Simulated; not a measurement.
System: ZnS, space group P6_3mc (No. 186), 8 atoms in the cell. The cell is scaled at fixed shape and fractional positions. At 19.81 Å³/atom, a = 3.823 Å, c = 12.520 Å (hexagonal axes). rPW86-PBE, built-in PAW, no spin polarisation, no spin-orbit coupling, 8×8×3 k mesh, 420 eV cutoff, Fermi-Dirac smearing of 0.05 eV.

At 19.81 Å³/atom the lowest conduction levels at the points plotted lie 2.02 eV (Γ) and 3.27 eV (M) above the valence top at Γ.

How does each level move from 18.62 Å³/atom to 20.99 Å³/atom?

Answer. Γ falls by 0.57 eV and M falls by 0.13 eV. Straight lines against ln V have slopes of −4.7 eV at Γ and −1.1 eV at M. The lowest is the one at Γ, over the whole range, so among these points the gap stays direct.

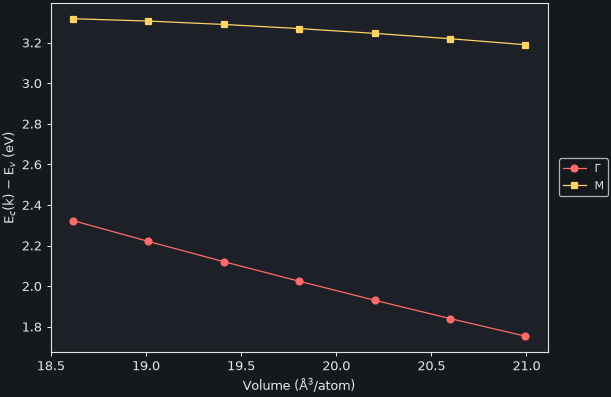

Lowest conduction level at each named k point, counted from the valence-band top at Γ.

```csv
volume,Γ (eV),M (eV),pressure (GPa)
18.62 Å³/atom,2.32,3.32,9.6
19.01 Å³/atom,2.22,3.31,7.5
19.41 Å³/atom,2.12,3.29,5.6
19.81 Å³/atom,2.02,3.27,3.9
20.20 Å³/atom,1.93,3.25,2.4
20.60 Å³/atom,1.84,3.22,1.0
20.99 Å³/atom,1.75,3.19,−0.3
```

The PAW data sets were made with another functional. LDA, GGA and most meta-GGA functionals understate gaps. The mesh misses K and H, where a smaller gap can lie.

Run times: 7 timed runs behind this (rPW86-PBE single point; inputs of 8 atoms) took 6.3 to 8.9 s of wall time each (median 6.5 s), on 2 threads of Arm Neoverse V2. Launch command: `dft run input.yaml --threads 2 --pin off --max-ram 5120MiB --backend cpu --events-out ev --progress --plain --runs-dir out`. The hosts were shared, and the program was a development build.
